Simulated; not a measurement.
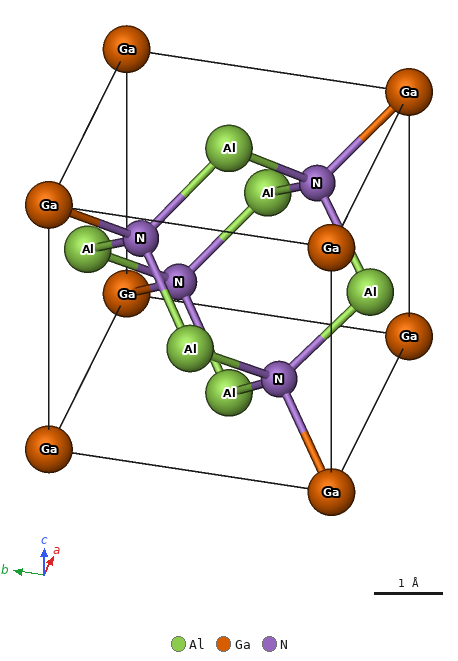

Lattice vibrations of a crystal of Al3GaN4 relaxed at 3 GPa, space group P-43m (No. 215), at the zone centre. The picture is a ball-and-stick view of the cell of the calculation, seen from a free direction.

Method: DFT LDA, scalar-relativistic, plane waves, PAW.

Input
```yaml
crystal:
  lattice:
    - [4.349907219, 0.0, 0.0]
    - [0.0, 4.349907219, 0.0]
    - [0.0, 0.0, 4.349907219]
  atoms:
    - { symbol: Al, position: [0.5, 0.5, 0.0] }
    - { symbol: Al, position: [0.5, 0.0, 0.5] }
    - { symbol: Al, position: [0.0, 0.5, 0.5] }
    - { symbol: Ga, position: [0.0, 0.0, 0.0] }
    - { symbol: "N", position: [0.7448753428, 0.7448753428, 0.2551246572] }
    - { symbol: "N", position: [0.7448753428, 0.2551246572, 0.7448753428] }
    - { symbol: "N", position: [0.2551246572, 0.7448753428, 0.7448753428] }
    - { symbol: "N", position: [0.2551246572, 0.2551246572, 0.2551246572] }
basis:
  ecutwfc: 420
kpoints:
  mp_grid: { grid: [6, 6, 6] }
hamiltonian:
  xc: lda
scf:
  occupations: { method: fixed }
output:
  eigenvalues: true
phonons:
  method: dfpt
  dielectric: true
  rigid_motions: translations
  eigenvectors: true
```

Run as
```bash
dft run input.yaml --threads 2 --pin off --max-ram 6144MiB --backend cpu --events-out ev --progress --plain --runs-dir out
```

Frequencies are those without the non-analytic (LO–TO) term.

> Which optical modes does it have, at what frequencies, and is it stable there?

The calculation's cell holds 8 atoms, so there are 21 optical modes, in 8 levels. The optical modes span 4T₂ + 2T₁ + A₁ + E. No level is unstable.

```
level  symmetry  frequency (cm⁻¹)                    activity
    1        T₂               249  infrared- and Raman-active
    2        T₁               335                      silent
    3        T₂               535  infrared- and Raman-active
    4        T₂               635  infrared- and Raman-active
    5        T₁               687                      silent
    6        T₂               688  infrared- and Raman-active
    7        A₁               714                Raman-active
    8         E               728                Raman-active
```

The modes drawn as arrows (one member of each degenerate set), 6 of the levels:

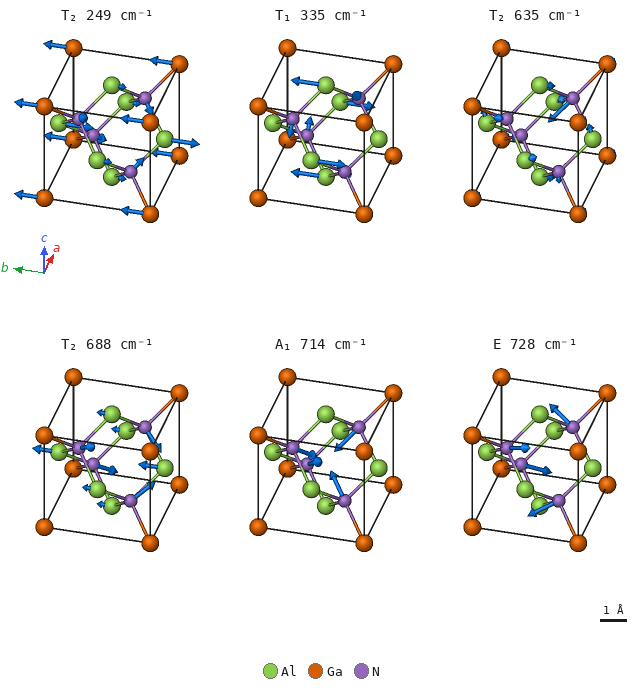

Time and hardware: the LDA phonon run behind this needed 91 s of wall time on 2 threads of virtual AMD Turin (Zen 5), with a peak memory of 1.3 GiB. The host was shared with other jobs. The program was a development build.
